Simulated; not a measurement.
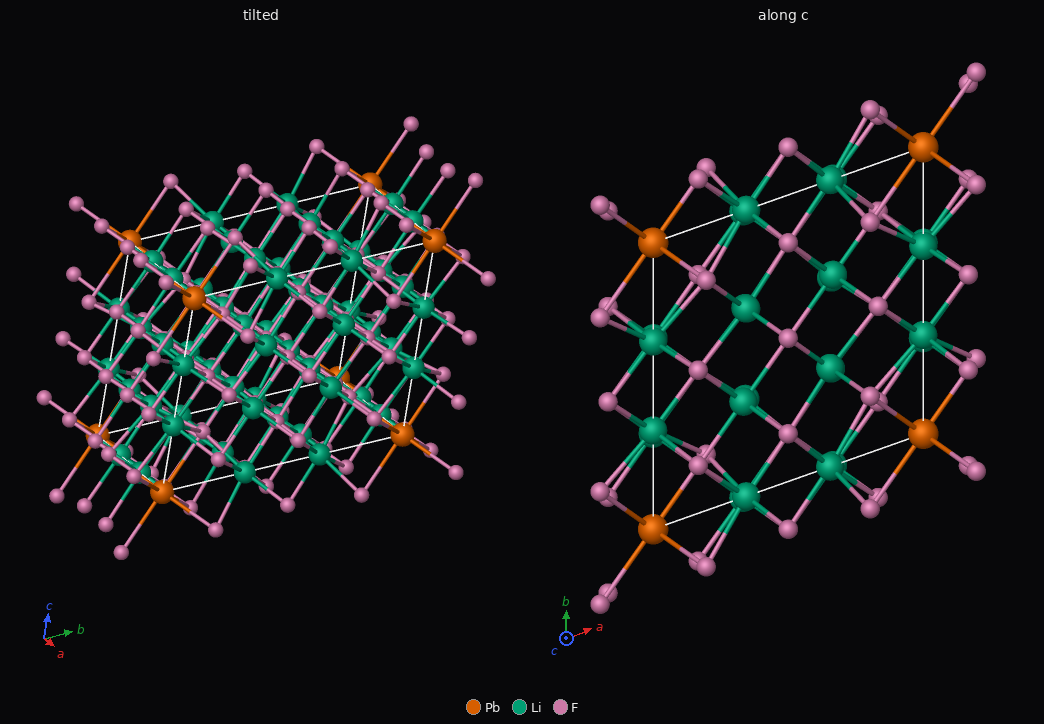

Shown here is a ball-and-stick view of the crystal, taken slightly off an axis and along the c axis. The wireframe shows the simulation cell. A few atoms beyond the faces are included.

Treated as bonds: F–Li up to 2.41 Å, F–Pb up to 2.64 Å (cut-off distances).

The composition is Li₂₆PbF₂₇.

Question: What does the coordination shell of Li look like?

Answer: Six F in a distorted octahedral arrangement.

Question: What is the coordination of Pb?

Answer: Six F in an octahedral arrangement.

Question: How do the bonded atoms link up through the crystal?

Answer: With all bonds counted the structure is a three-dimensional framework. Leaving out the bonds to Li, what remains is separate PbF6 groups.

The model was built from a structure as deposited in the Crystallography Open Database, repeated into a supercell with a point defect put in. The atoms were relaxed in a fixed cell with DFT, PBE, plane-wave PAW, scalar-relativistic.

At this level of theory the cell isn't at rest (compressed, at 10 GPa), so its distances can differ from those at equilibrium, the more so the softer the solid.

Run time: the run behind this (54 atoms in its input) took 2.8 min of wall time on one thread of Intel Xeon 6975P-C (Granite Rapids), with a peak memory of 1.5 GiB. Launch command: `dft run input.yaml --threads 1 --pin off --max-ram 3072MiB --backend cpu --events-out ev --progress --plain --runs-dir out`. The host was shared, and the program was a development build.
